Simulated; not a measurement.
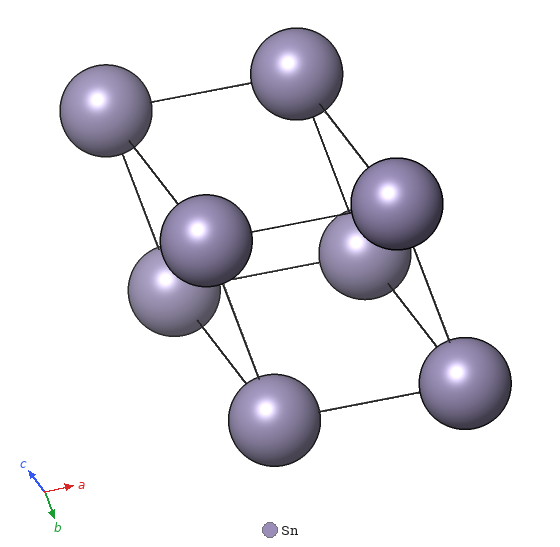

Drawn in the spheres-only manner and seen from a general direction. The frame is the simulation cell; atoms at its boundary are shown with their periodic copies.

The input file of the run:
```yaml
crystal:
  lattice:
    - [-1.6313453157, 1.6313453157, 2.4290088677]
    - [1.6313453157, -1.6313453157, 2.4290088677]
    - [1.6313453157, 1.6313453157, -2.4290088677]
  atoms:
    - { symbol: Sn, position: [0.0, 0.0, 0.0] }
basis:
  ecutwfc: 420
kpoints:
  mp_grid: { grid: [20, 20, 20] }
hamiltonian:
  xc: lda
scf:
  occupations: { method: fermi_dirac, width: 0.15 }
output:
  forces: true
  stress: true
  eigenvalues: true
elastic:
  mode: relaxed_ion
  stencil: two_point
```
Run as:
```sh
dft run input.yaml --threads 1 --pin off --max-ram 3072MiB --backend cpu --events-out ev --progress --plain --runs-dir out
```

Electronic-structure method: DFT LDA, scalar-relativistic, plane waves, PAW. Parameters: 420 eV cutoff, the zone sampled with 20×20×20 points, Fermi-Dirac smearing of 0.15 eV, no spin polarisation.

What is the electronic character?

No gap: in this calculation bands cross the Fermi level.

Under what pressure is the structure?

The computed pressure is 0.0 GPa, close to zero.

Origin of the cell: a structure as deposited in the Crystallography Open Database. Earlier steps of the study may have refined or changed the cell and positions. An electronic-structure calculation with the program was run on it.

Cost: the LDA elastic-constant run behind this took 2.7 min of wall time on one thread of Intel Xeon Platinum 8375C (Ice Lake), with a peak memory of 0.96 GiB. The host was shared, and the program was a development build.
